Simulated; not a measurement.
## A series of single points on CaO2

System: CaO2 (3 atoms in the cell).
Method: Kohn-Sham DFT of a periodic cell, PBE, built-in PAW, no spin polarisation.

The 6 runs differ only in the geometry, by an even scaling of the cell at fixed fractional positions. The structure derives from a Materials Project entry.

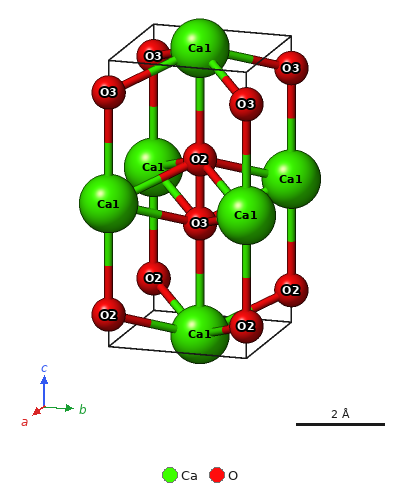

Figure 1. The structure of run 4 (ball-and-stick view of the cell 2 times as large as that of the calculation, set on its symmetry axes, seen slightly off an axis; atoms are numbered from 1 in the order of the input).

### Input of run 4
```yaml
crystal:
  lattice:
    - [-1.6509842037, 1.6509842037, 3.3798046607]
    - [1.6509842037, -1.6509842037, 3.3798046607]
    - [1.6509842037, 1.6509842037, -3.3798046607]
  atoms:
    - { symbol: Ca, position: [0.5, 0.5, 0.0] }
    - { symbol: O, position: [0.11204902, 0.11204902, 0.0] }
    - { symbol: O, position: [0.88795098, 0.88795098, 0.0] }
hamiltonian:
  xc: pbe
  pseudopotentials: { kind: paw }
kpoints:
  mp_grid: { grid: [11, 11, 11] }
scf:
  occupations: { method: fermi_dirac, width: 0.05 }
output:
  forces: true
  stress: true
  eigenvalues: true
```

Command:
```bash
dft run input.yaml --threads 2 --pin off --max-ram 5120MiB --backend cpu --events-out ev --progress --plain --runs-dir out
```

Lattice vectors (Å) and fractional positions of run 4:
```
  -1.650984    1.650984    3.379805
   1.650984   -1.650984    3.379805
   1.650984    1.650984   -3.379805
Ca  0.500000  0.500000  0.000000
O   0.112049  0.112049  0.000000
O   0.887951  0.887951  0.000000
```

Run 3 differs from it as follows:
```diff
-    - [-1.6509842037, 1.6509842037, 3.3798046607]
-    - [1.6509842037, -1.6509842037, 3.3798046607]
-    - [1.6509842037, 1.6509842037, -3.3798046607]
+    - [-1.6401221511, 1.6401221511, 3.35756846]
+    - [1.6401221511, -1.6401221511, 3.35756846]
+    - [1.6401221511, 1.6401221511, -3.35756846]
```

### Results, with one run withheld

| run | volume per atom (Å³) | free energy per atom, from the lowest run given (meV) | pressure (GPa) | gap on the mesh (eV) |
| --- | --- | --- | --- | --- |
| 1 | 11.320 | 30.94 | 10.54 | 3.07 |
| 2 | 11.561 | 17.34 | 7.61 | 3.11 |
| 3 | 12.042 | ? | ? | ? |
| 4 | 12.283 | 0.00 | 0.44 | 2.84 |
| 5 | 12.524 | 0.84 | −1.50 | 2.75 |
| 6 | 12.765 | 4.40 | −3.25 | 2.66 |

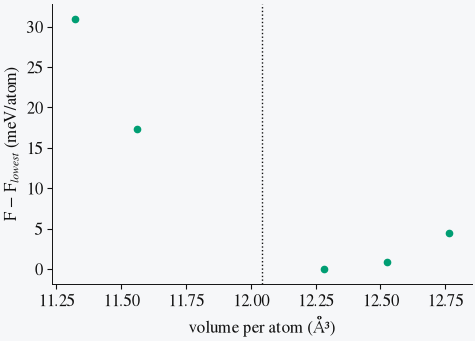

Figure 2. Free energy per atom of the runs given; the dotted line marks run 3.

Fit the runs given and predict run 3.

A cubic polynomial in V^(−2/3) (the Birch–Murnaghan form), fitted to the 5 runs given, misses them by at most 0.02 meV per atom. With x = V^(−2/3) − 0.19006 Å⁻², it reads F = 1.8631 + 1395.4 x + 2.534e+05 x² + 1.544e+05 x³ (meV per atom). At run 3 it gives 2.28 meV per atom, and the run itself gives 2.25. The slope of the fit gives a pressure −dF/dV of 2.60 GPa there, and the run prints 2.59 GPa. The fit has its minimum at 12.337 Å³ per atom, where V d²F/dV² gives 102 GPa. Cell shape and fractional positions are held, so this is the stiffness under even scaling; the relaxed bulk modulus wasn't computed. The gap on the mesh lies between 2.66 eV (run 6) and 3.11 eV (run 2); run 3 has 2.93 eV. These are gaps of this functional on this mesh, which can miss the band edges; they aren't the measured gap.

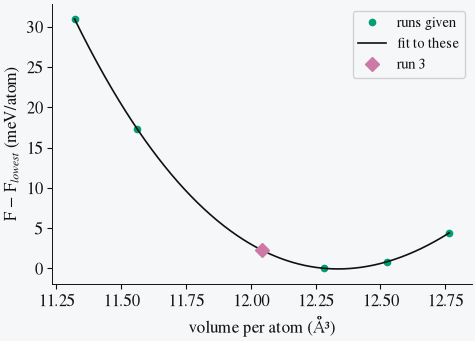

Figure 3. The fit and the withheld run.

### Output, shortened to warnings, some set-up lines, iterations and results (run 3)
```
Basis set: ecut = 420 eV, 719 PW (Γ), exchange–correlation on 60×60×60 points (8 copies of the dense FFT grid, shifted against one another)
Symmetry: 16 space group operations
k-points: 126 of 1331
Initial density: superposition of atomic densities (neutral atoms: chi_scale 0, normalization atom), corrected by the library's trained network
[...]
SCF iter   1: F=—  HF=-2952.394614 eV  |F-HF|=—  |Δ(HF+E_count)|=         —  Δρ=4.95e-3  dr2=3.86e-3  ethr=1.77e-3  ⟨swp⟩=6.3  Hψ=12233  notcnv=0
SCF iter   2: F=—  HF=-2952.395389 eV  |F-HF|=—  |Δ(HF+E_count)|=   7.75e-4  Δρ=2.30e-3  dr2=7.75e-4  ethr=1.75e-5  ⟨swp⟩=2.3  Hψ=3956  notcnv=0
SCF iter   3: F=—  HF=-2952.395763 eV  |F-HF|=—  |Δ(HF+E_count)|=   3.73e-4  Δρ=9.12e-4  dr2=1.17e-4  ethr=3.52e-6  ⟨swp⟩=2.0  Hψ=2547  notcnv=0
SCF iter   4: F=—  HF=-2952.395874 eV  |F-HF|=—  |Δ(HF+E_count)|=   1.11e-4  Δρ=1.54e-4  dr2=6.86e-6  ethr=5.34e-7  ⟨swp⟩=2.7  Hψ=3364  notcnv=0
SCF iter   5: F=—  HF=-2952.395908 eV  |F-HF|=—  |Δ(HF+E_count)|=   3.47e-5  Δρ=1.57e-5  dr2=4.75e-8  ethr=3.12e-8  ⟨swp⟩=2.0  Hψ=3007  notcnv=0
SCF iter   6: F=-2952.395908 eV  HF=-2952.395908 eV  |F-HF|=4.01e-9  |Δ(HF+E_count)|=   6.59e-8  Δρ=4.84e-6  dr2=5.72e-9  ethr=2.16e-10  ⟨swp⟩=2.1  Hψ=6965  notcnv=0
SCF 1 converged in 6 iterations: F = -2952.395908 eV  dr2 = 5.72e-9
SCF converged after 6 iterations
Free energy (F): -2952.395908 eV
Harris-Foulkes:  -2952.395908 eV  (|F-HF|=4.01e-9)
Internal energy: -2952.395908 eV  (E = F + TS)
E sigma→0 (E₀):  -2952.395908 eV
Fermi energy:    9.459183 eV
--- Per-component energies (eV) ---
  E_band       = -126.348548
  E_kinetic    = 628.828751
  E_local      = -1261.540359  (includes V_loc(G=0)·N_el)
  E_nonlocal   = 159.862569
  E_hartree    = 421.117060
  E_xc         = -286.073465
  E_vxc        = -361.138910  (∫ρ·V_xc dr)
  E_paw        = -1173.390655  (= ΣΔE_a)
  E_vpaw       = -134.601361  (= ΣTr[D̂ρ^β])
  E_aug_tail   = 0.004810  (compensation charges beyond the density's cutoff)
  E_ewald      = -1441.204620
  E_smearing   = -0.000000  (= −TS)
  E_closure    = 0.000000  (closes the sum)
  Σ components = -2952.395908   (vs F -2952.395908, Δ=0.00e0)
--- Forces (eV/Å), atoms counted from 1 ---
  atom   1  Ca     0.00000000     0.00000000     0.00000000
  atom   2  O      0.00000000    -0.00000000    -0.07120827
  atom   3  O     -0.00000000    -0.00000000     0.07120827
  max |Σ_I F_I| component: 2.43e-17 eV/Å
--- Stress (GPa, compression-positive) ---
        2.283032      -0.000000      -0.000000
       -0.000000       2.283032       0.000000
       -0.000000       0.000000       3.207910
  P = ⅓ Tr σ = 2.5913 GPa (25.913 kbar)
```

Timing: 6 timed runs behind this (PBE single point; inputs of 3 atoms) took 1.9 to 2.5 s of wall time each (median 2 s), on 2 threads of Arm Neoverse V1. The hosts were shared, so the times are rough. The program was a development build.
